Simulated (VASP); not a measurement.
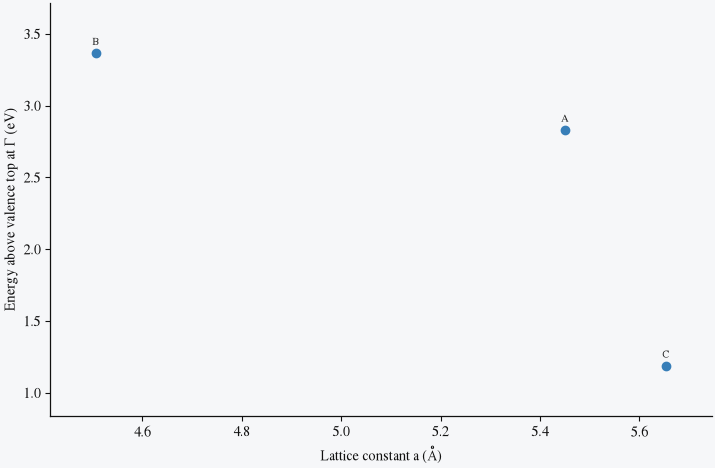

Lowest conduction level at Γ, counted from the valence-band top at Γ, for three zincblende crystals against the lattice constant, each in its database cell. All by VASP with r2SCAN-EpsX, without spin-orbit coupling, no moments; potentials: VASP PAW PBE potentials, release 64 (Ga_d, N); VASP PAW PBE potentials, release 64 (Ga_d, P); VASP PAW PBE potentials, release 64 (As, Ga_d).

Q: Which letter is which compound? They are GaAs, GaN and GaP.

A: A is GaP; B is GaN; C is GaAs.

Q: How does the value at Γ change from N to As?

A: GaN 3.36, GaP 2.83 and GaAs 1.19 eV: it falls at each step to the heavier element.

```csv
compound,a (Å),k mesh,Γ (eV),smallest gap found (eV)
GaN,4.507,5×5×5,3.36,3.36
GaP,5.451,6×6×6,2.83,2.29
GaAs,5.654,4×4×4,1.19,1.19
```

The PAW data sets were made with another functional. GaN and GaAs: the k mesh is coarse, so the values aren't converged, least of all with exact exchange. The usual form of GaN is wurtzite. GaP: the k mesh is thin for exact exchange. GaAs: spin-orbit coupling is left out, which matters for As. The cells aren't all at rest for this functional, so they lie at different pressures. In GaP the smallest gap lies off the points plotted.

Run times: 3 timed runs behind this (r2SCAN-EpsX band structure; inputs of 2 atoms) took 14 to 29 min of wall time each, on 1 to 4 MPI ranks of various AMD EPYC and Intel Xeon processors. Launch command of the longest: `mpirun -np 1 vasp_std > vasp.out`. The hosts were shared with other jobs.
